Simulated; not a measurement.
## A series of single points on MgO

System: MgO (Ama2, 4 atoms in the cell).
Method: DFT PBE, scalar-relativistic, plane waves, PAW, PAW set soft_1, no spin polarisation.

The 6 runs differ only in the geometry, by a strain of the cell at fixed fractional positions. Against run 4, the strain is εxx = −0.52 η, εyy = −0.52 η and εzz = η. The structure derives from a Materials Project entry.

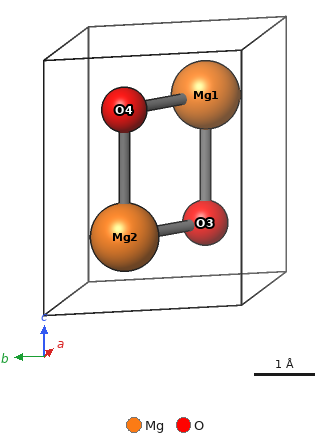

Figure 1. The structure of run 4 (ball-and-stick view of the cell of the calculation, seen at an oblique angle; atoms are numbered from 1 in the order of the input).

## Input of run 4
```yaml
crystal:
  lattice:
    - [3.4802931548, 0.0, 0.0]
    - [-1.7401465774, 3.0140222847, 0.0]
    - [0.0, 0.0, 4.3381600378]
  atoms:
    - { symbol: Mg, position: [0.6694707015, 0.3333333333, 0.75] }
    - { symbol: Mg, position: [0.3361373682, 0.6666666667, 0.25] }
    - { symbol: O, position: [0.6624068962, 0.3333333333, 0.25] }
    - { symbol: O, position: [0.3290735629, 0.6666666667, 0.75] }
basis:
  ecutwfc: 520.0
kpoints:
  mp_grid: { grid: [9, 9, 6] }
hamiltonian:
  xc: pbe
  pseudopotentials: { kind: paw, paw: { folder: soft_1 } }
scf:
  occupations: { method: gaussian, width: 0.05 }
output:
  forces: true
  stress: true
  eigenvalues: true
```

Command:
```bash
dft run input.yaml --threads 1 --pin off --max-ram 2048MiB --backend cpu --events-out ev --progress --plain --runs-dir out
```

Run 3 differs from it as follows:
```diff
-    - [3.4802931548, 0.0, 0.0]
-    - [-1.7401465774, 3.0140222847, 0.0]
-    - [0.0, 0.0, 4.3381600378]
+    - [3.5213164919, 0.0, 0.0]
+    - [-1.760658246, 3.0495495368, 0.0]
+    - [0.0, 0.0, 4.2393824272]
```

## Results, with one run withheld

```csv
run,strain parameter η (%),"free energy per atom, from the lowest run given (meV)",pressure (GPa),gap on the mesh (eV)
1,−9.1176,44.77,4.15,3.44
2,−6.8406,15.69,1.90,3.39
3,−2.2769,?,?,?
4,0.0000,0.00,0.25,3.23
5,2.2867,12.06,1.13,3.20
6,4.5637,31.20,2.62,3.18
```

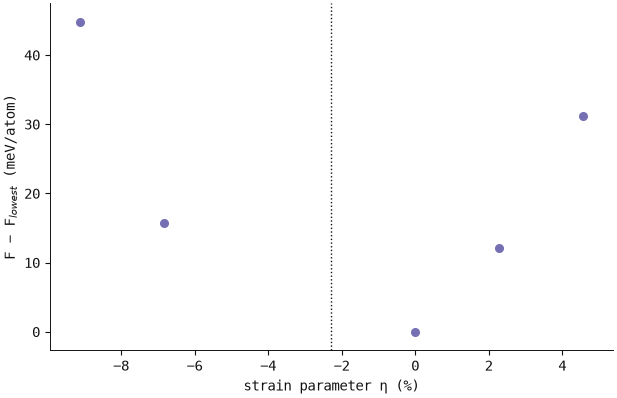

Figure 2. Free energy per atom of the runs given; the dotted line marks run 3.

What should run 3 give?

A cubic polynomial in the coordinate, fitted to the 5 runs given, misses them by at most 0.32 meV per atom. With x = η + 1.8216, it reads F = −4.7738 + 0.944 x + 0.88461 x² − 0.023918 x³ (meV per atom). At run 3 it gives −5.02 meV per atom, and the run itself gives −4.31. The fit has its minimum at η = −2.3441 %. The gap on the mesh goes, without turning, from 3.44 eV in run 1 to 3.18 eV in run 6; run 3 has 3.28 eV. These are gaps of this functional on this mesh, which can miss the band edges; they aren't the measured gap.

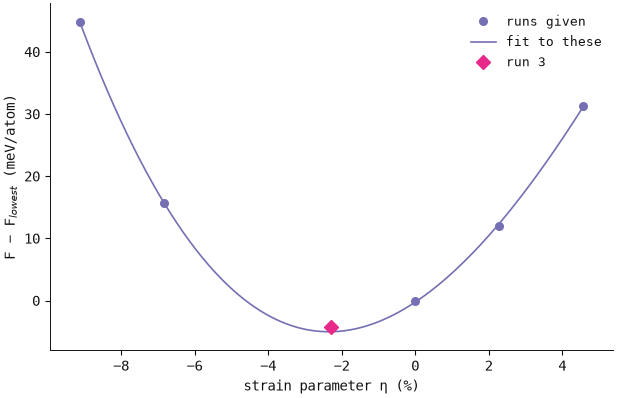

Figure 3. The fit and the withheld run.

## Output, shortened to warnings, some set-up lines, iterations and results (run 3)
```
Basis set: ecut = 520 eV, 1239 PW (Γ), exchange–correlation on 54×54×64 points (8 copies of the dense FFT grid, shifted against one another)
Symmetry: 4 space group operations
k-points: 100 of 486 (time reversal used)
Initial density: superposition of atomic densities (chi_scale 0.1, normalization cell, long waves kept (reshape's long-wave potential 0.00 eV rms))
[...]
SCF iter   1: F=—  HF=-4988.351726 eV  |F-HF|=—  |Δ(HF+E_count)|=         —  Δρ=6.83e-2  dr2=1.65e0  ethr=3.10e-3  ⟨swp⟩=6.0  Hψ=9944  notcnv=0
SCF iter   2: F=—  HF=-4988.137082 eV  |F-HF|=—  |Δ(HF+E_count)|=   2.15e-1  Δρ=3.56e-2  dr2=5.09e-1  ethr=3.10e-3  ⟨swp⟩=2.4  Hψ=4327  notcnv=0
SCF iter   3: F=—  HF=-4988.139405 eV  |F-HF|=—  |Δ(HF+E_count)|=   2.32e-3  Δρ=8.77e-3  dr2=5.20e-2  ethr=1.59e-3  ⟨swp⟩=3.1  Hψ=3603  notcnv=0  defer=4
SCF iter   4: F=—  HF=-4988.139905 eV  |F-HF|=—  |Δ(HF+E_count)|=   4.99e-4  Δρ=5.15e-3  dr2=8.24e-3  ethr=1.62e-4  ⟨swp⟩=2.1  Hψ=3222  notcnv=0
SCF iter   5: F=—  HF=-4988.139686 eV  |F-HF|=—  |Δ(HF+E_count)|=   2.18e-4  Δρ=1.30e-3  dr2=6.08e-4  ethr=2.58e-5  ⟨swp⟩=2.0  Hψ=3043  notcnv=0
SCF iter   6: F=—  HF=-4988.140696 eV  |F-HF|=—  |Δ(HF+E_count)|=   1.01e-3  Δρ=1.65e-4  dr2=6.72e-6  ethr=1.90e-6  ⟨swp⟩=2.0  Hψ=2970  notcnv=0
SCF iter   7: F=—  HF=-4988.140971 eV  |F-HF|=—  |Δ(HF+E_count)|=   2.75e-4  Δρ=2.01e-5  dr2=9.93e-8  ethr=3.13e-10  ⟨swp⟩=6.0  Hψ=12323  notcnv=0
SCF iter   8: F=-4988.140971 eV  HF=-4988.140971 eV  |F-HF|=3.44e-9  |Δ(HF+E_count)|=   4.08e-7  Δρ=3.35e-6  dr2=3.67e-9  ethr=3.10e-10  ⟨swp⟩=2.7  Hψ=6941  notcnv=0
SCF 1 converged in 8 iterations: F = -4988.140971 eV  dr2 = 3.67e-9
SCF converged after 8 iterations
Free energy (F): -4988.140971 eV
Harris-Foulkes:  -4988.140971 eV  (|F-HF|=3.44e-9)
Internal energy: -4988.140971 eV  (E = F + TS)
E sigma→0 (E₀):  -4988.140971 eV
Fermi energy:    7.427709 eV
--- Per-component energies (eV) ---
  E_band       = -659.968082
  E_kinetic    = 483.898596
  E_local      = -3866.707090  (includes V_loc(G=0)·N_el)
  E_nonlocal   = 494.083033
  E_hartree    = 1328.322046
  E_xc         = -200.017215
  E_vxc        = -256.100933  (∫ρ·V_xc dr)
  E_paw        = -926.725288  (= ΣΔE_a)
  E_vpaw       = -171.787178  (= ΣTr[D̂ρ^β])
  E_aug_tail   = 0.000404  (compensation charges beyond the density's cutoff)
  E_ewald      = -2300.995457
  E_smearing   = -0.000000  (= −TS)
  E_closure    = 0.000000  (closes the sum)
  Σ components = -4988.140971   (vs F -4988.140971, Δ=0.00e0)
--- Forces (eV/Å), atoms counted from 1 ---
  atom   1  Mg    -0.20056666    -0.00831391     0.00000000
  atom   2  Mg    -0.20056666     0.00831391     0.00000000
  atom   3  O      0.20056164    -0.00849047     0.00000000
  atom   4  O      0.20056164     0.00849047     0.00000000
  max |Σ_I F_I| component: 1.00e-5 eV/Å
--- Stress (GPa, compression-positive) ---
        0.104145       0.000000       0.000000
        0.000000       0.043428       0.000000
        0.000000       0.000000      -0.007460
  P = ⅓ Tr σ = 0.0467 GPa (0.467 kbar)
```

Time and hardware: 6 timed runs behind this (PBE single point; inputs of 4 atoms) took 20 to 24 s of wall time each (median 22 s), on one thread of Arm Neoverse N1. The hosts were shared with other jobs. The program was a development build.
